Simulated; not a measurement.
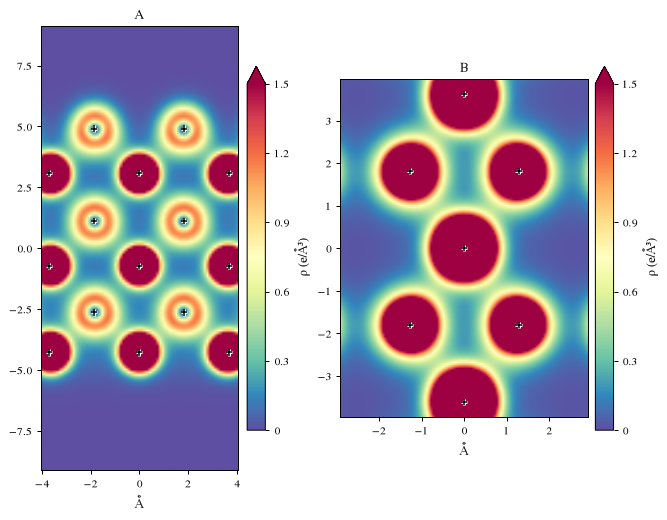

The valence electron density of 2 systems, each on a plane through atoms (crosses mark nuclei in the plane).

All numbers below come from an electronic-structure code, DFT PBE, scalar-relativistic, plane waves, PAW.

System 1: ZrS (slab), the (010) plane of the calculation cell, a cut from vacuum to vacuum. 

System 2: ZrO2, the (010) plane of the conventional cell. Space group Amm2; changed on purpose from its base cell (atom 1 (Zr) moved +0.140 A towards its neighbour atom 2 (Zr) at 3.617 A); not relaxed (largest force 2.0 eV/Å).

```
CELL_PARAMETERS angstrom
0.00000 0.00000 -5.11580
5.11580 5.11580 0.00000
5.11580 -5.11580 0.00000
ATOMIC_POSITIONS crystal
Zr 0.00000 0.50000 0.48065
Zr 0.00000 0.00000 0.98065
Zr 0.00000 0.50000 0.00000
Zr 0.00000 0.00000 0.50000
Zr 0.50000 0.25000 0.25000
Zr 0.50000 0.75000 0.75000
Zr 0.50000 0.75000 0.25000
Zr 0.50000 0.25000 0.75000
O 0.25000 0.00000 0.25000
O 0.25000 0.50000 0.75000
O 0.25000 0.50000 0.25000
O 0.25000 0.00000 0.75000
O 0.75000 0.75000 0.00000
O 0.75000 0.25000 0.50000
O 0.75000 0.25000 0.00000
O 0.75000 0.75000 0.50000
O 0.75000 0.50000 0.25000
O 0.75000 0.00000 0.75000
O 0.75000 0.00000 0.25000
O 0.75000 0.50000 0.75000
O 0.25000 0.25000 0.00000
O 0.25000 0.75000 0.50000
O 0.25000 0.75000 0.00000
O 0.25000 0.25000 0.50000
```

Question: Match each panel to its system.

Answer: Panel A is system 1, ZrS: the plane holds Zr and S. Zr–S (2.47 Å): ρ at the midpoint is about 0.47 e/Å³. Panel B is system 2, ZrO2: the plane holds Zr and O. Zr–O (2.22 Å): ρ at the midpoint is about 0.52 e/Å³.

Wall times with 12 atoms in the input: PBE single point, 37 s on one thread of AMD EPYC 7R43 (Zen 3); PBE relaxation, 3.9 min on one thread of AMD EPYC 9R45 (Zen 5). Launch command: `dft run input.yaml --threads 1 --pin off --max-ram 2560MiB --backend cpu --events-out ev --progress --plain --runs-dir out`. Each time covers all that its run computed. The hosts were shared, and the program was a development build.
